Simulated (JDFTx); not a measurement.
**Ti2O: 7 runs along one coordinate**

System: Ti2O (3 atoms in the cell).
Method: Kohn-Sham DFT of a periodic cell, PBE, PseudoDojo-SR-PBE-0.5-standard, no spin polarisation (JDFTx 1.7.0 (patched build)).

The 7 runs differ only in the geometry, by an even scaling of the cell at fixed fractional positions. The structure derives from an entry of the Crystallography Open Database.

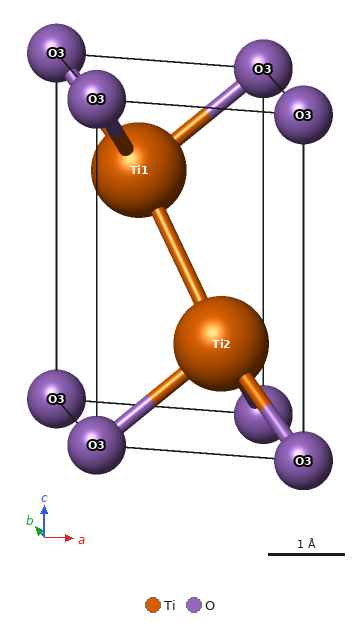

Figure 1. The structure of run 4 (ball-and-stick view of the cell of the calculation, seen slightly off an axis; atoms are numbered from 1 in the order of the input).

**Input of run 4**
```
lattice \
    5.5168664482    -2.7584332241     0.0000000000 \
    0.0000000000     4.7777464934     0.0000000000 \
    0.0000000000     0.0000000000     8.9062792254
coords-type Lattice
ion Ti     0.3333333333     0.6666666667     0.7212600000 1
ion Ti     0.6666666667     0.3333333333     0.2787400000 1
ion O      0.0000000000     0.0000000000     0.0000000000 1

ion-species pseudo/Ti.upf
ion-species pseudo/O.upf
elec-cutoff 42
elec-ex-corr gga-PBE
kpoint-folding 10 10 6
elec-smearing Fermi 0.0018374661
elec-n-bands 22
electronic-SCF nIterations 100 energyDiffThreshold 1e-08
electronic-minimize nIterations 30 energyDiffThreshold 1e-7
forces-output-coords Cartesian

dump-name run.$VAR
dump End Ecomponents EigStats BandEigs Kpoints Forces Stress
```

Command:
```bash
jdftx -c 1 -i Ti2O.in -o Ti2O.out
```

Run 3 differs from it as follows:
```diff
-    5.5168664482    -2.7584332241     0.0000000000 \
-    0.0000000000     4.7777464934     0.0000000000 \
-    0.0000000000     0.0000000000     8.9062792254
+    5.4798393832    -2.7399196916     0.0000000000 \
+    0.0000000000     4.7456801146     0.0000000000 \
+    0.0000000000     0.0000000000     8.8465037382
```

**Results, with one run withheld**

```csv
run,volume per atom (Å³),"free energy per atom, from the lowest run given (meV)",pressure (GPa)
1,10.900,108.00,27.77
2,11.132,72.05,21.89
3,11.364,?,?
4,11.596,23.81,11.72
5,11.828,10.04,7.38
6,12.059,2.29,3.36
7,12.291,0.00,−0.18
```

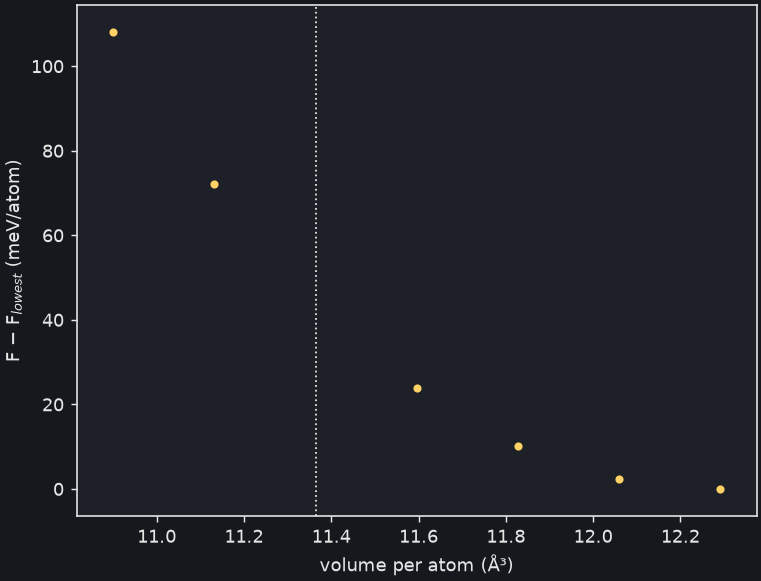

Figure 2. Free energy per atom of the runs given; the dotted line marks run 3.

Estimate the energy of run 3 from the others.

A cubic polynomial in V^(−2/3) (the Birch–Murnaghan form), fitted to the 6 runs given, misses them by at most 0.01 meV per atom. With x = V^(−2/3) − 0.19496 Å⁻², it reads F = 22.322 + 6321.7 x + 4.4897e+05 x² + 2.2459e+05 x³ (meV per atom). At run 3 it gives 44.25 meV per atom, and the run itself gives 44.23. The slope of the fit gives a pressure −dF/dV of 16.57 GPa there, and the run prints 16.55 GPa. The fit has its minimum at 12.279 Å³ per atom, where V d²F/dV² gives 182 GPa. Cell shape and fractional positions are held, so this is the stiffness under even scaling; the relaxed bulk modulus wasn't computed.

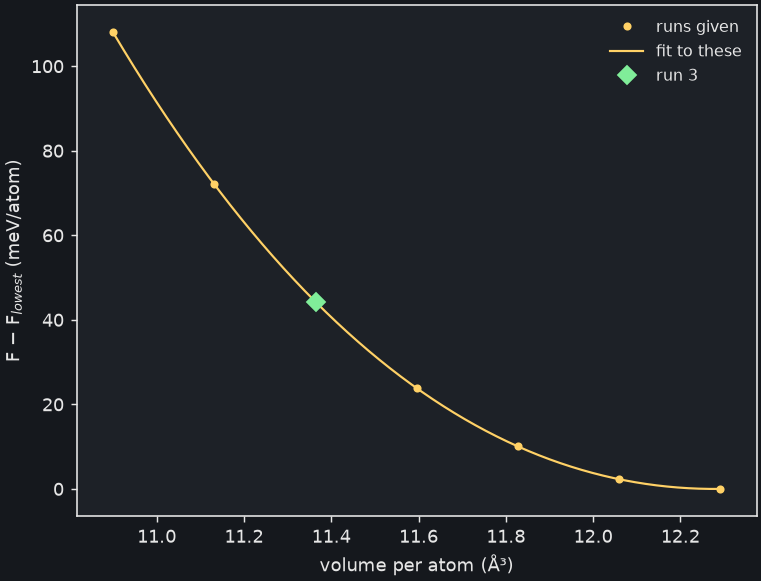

Figure 3. The fit and the withheld run.

**Some lines of the output (run 3)**
```
[...]
unit cell volume = 230.058
     Etot =     -132.7600599019394281
        F =     -132.7603186054695357
	HOMO-LUMO gap: +0.002513
	Optical gap  : +0.016543 at state 7 ( [ +0.000000 +0.100000 +0.500000 ] spin 0 )
```

Time and hardware: 7 timed runs behind this (PBE equation of state; inputs of 3 atoms) took 3.6 to 7.5 min of wall time each (median 6.5 min), on one thread of Arm Neoverse V1. The hosts were shared with other jobs, which can slow a run.
